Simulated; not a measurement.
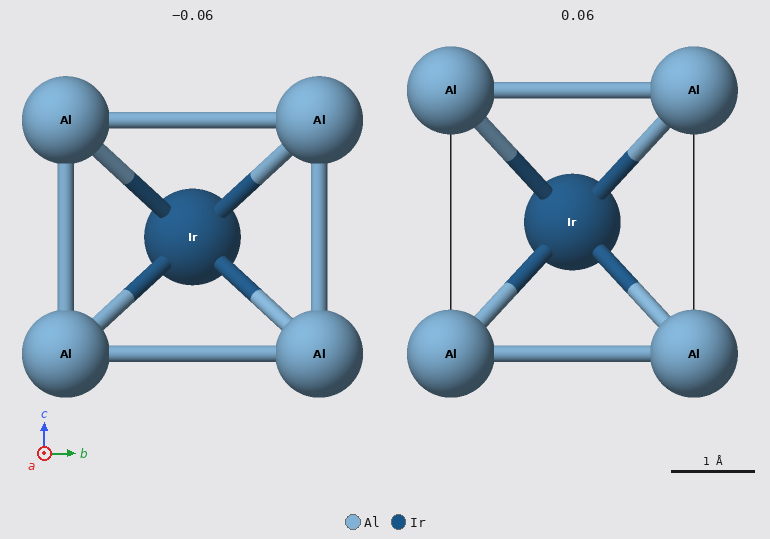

Crystalline AlIr (set up in Pm-3m), under uniaxial strain along c (a, b relaxed, atoms fixed by symmetry), with energies (extrapolated to zero smearing) counted from the relaxed crystal, which is the row at zero. The picture shows the first and the last member. The picture is a ball-and-stick view of the cell of the calculation, seen along the a axis.

Computed with an electronic-structure code: DFT PBE, scalar-relativistic, plane waves, PAW. (plane-wave cutoff 420 eV; k-point mesh 14 × 14 × 14; occupations gaussian; smearing width 0.1 eV; no spin polarisation; force threshold 0.008 eV/Å)

| strain | energy (meV/atom) | a (Å) | c (Å) |
| --- | --- | --- | --- |
| −0.06 | 52.34 | 3.074 | 2.835 |
| −0.04 | 21.64 | 3.054 | 2.895 |
| −0.02 | 5.06 | 3.035 | 2.955 |
| 0.0 | 0.00 | 3.016 | 3.016 |
| 0.02 | 2.71 | 2.991 | 3.076 |
| 0.04 | ? | ? | ? |
| 0.06 | 16.00 | 2.950 | 3.197 |

> Estimate the missing row from the others, and compare with the calculation.

A parabola through three neighbouring rows (0.0, 0.02, 0.06) gives, with Lagrange weights, (−0.3333)(0.00) + (1.0000)(2.71) + (0.3333)(16.00) = 8.04 meV/atom. The calculation gives 7.24 meV/atom (a = 2.970 Å, c = 3.136 Å). The estimate is 0.80 meV/atom too high. From the first member to the last: Ir–Ir 2.835 → 3.197 Å, Al–Al 2.835 → 3.197 Å, Al–Al 3.074 → 2.950 Å.

The whole series:

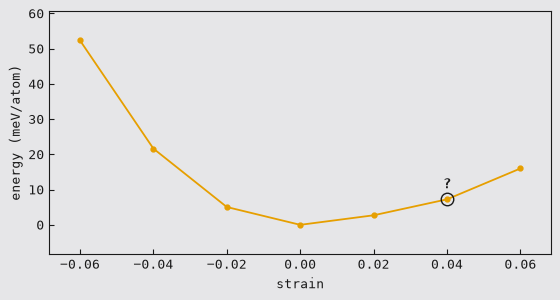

Wall times with 2 atoms in the input, where recorded: PBE single point, 2.6 s; PBE cell relaxation (6 runs), 26 to 33 s each. They ran on one thread (processor not recorded). Each time covers all that its run computed. The program was a development build.
